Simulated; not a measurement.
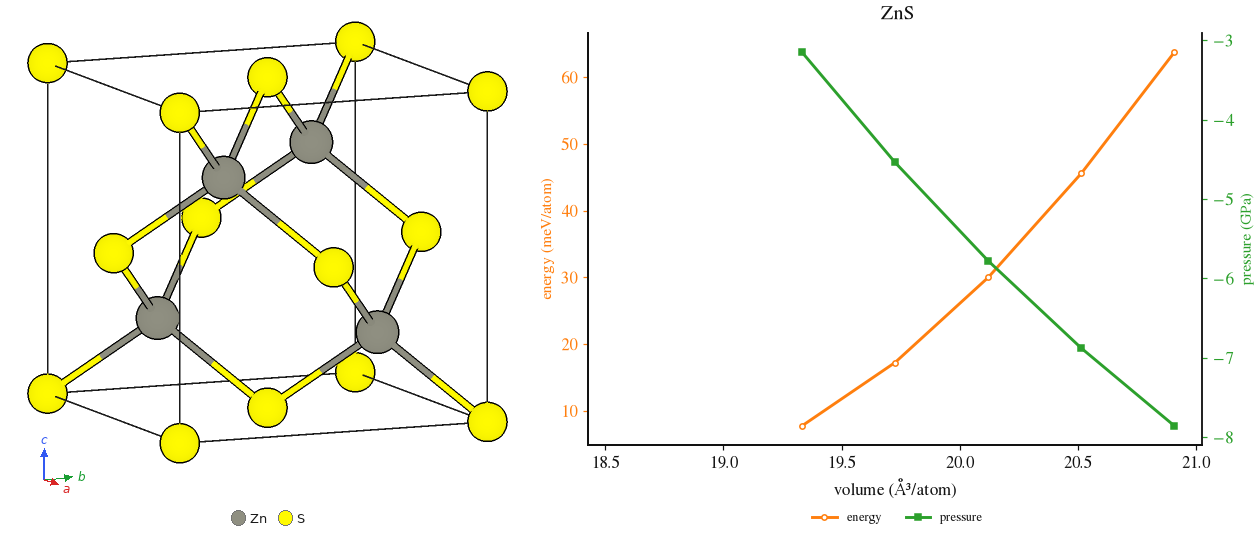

Plotted: energy and pressure against volume for ZnS, space group F-43m (No. 216). The conventional cell is drawn beside the plot.

Cell as given: a = 3.821 Å, b = 3.821 Å, c = 3.821 Å, α = 60.00°, β = 60.00°, γ = 60.00°; 2 atoms.

Computed with an electronic-structure code: all-electron LAPW DFT, no spin polarisation; energies at scaled volumes of the given cell, shape and fractions fixed, counted from the fit's minimum, third-order Birch-Murnaghan fit. Level: LDA.

| setting | value |
| --- | --- |
| k mesh | 9×9×9 |
| occupations | Fermi–Dirac |
| smearing width | 0.05 eV |
| potentials | all electron LAPW, scalar relativistic |
| program settings | basis error eV/atom 0.001 |

The points at volume 18.54 Å³/atom and 18.94 Å³/atom are left out of the plot. What values does the calculation give there?

| volume (Å³/atom) | energy (meV/atom) | pressure (GPa) |
| --- | --- | --- |
| 18.54 | 0.02 | 0.16 |
| 18.94 | 1.82 | −1.59 |

Keep in mind: the fit and the printed pressures may not fully agree, or the minimum may lie near the end of the range.

Cost: a run of the LDA equation of state behind this (2 atoms in its input) took 2.9 min of wall time on one thread of Intel Xeon at 2.5 GHz (Skylake/Cascade Lake). The host was shared, and the program was a development build.
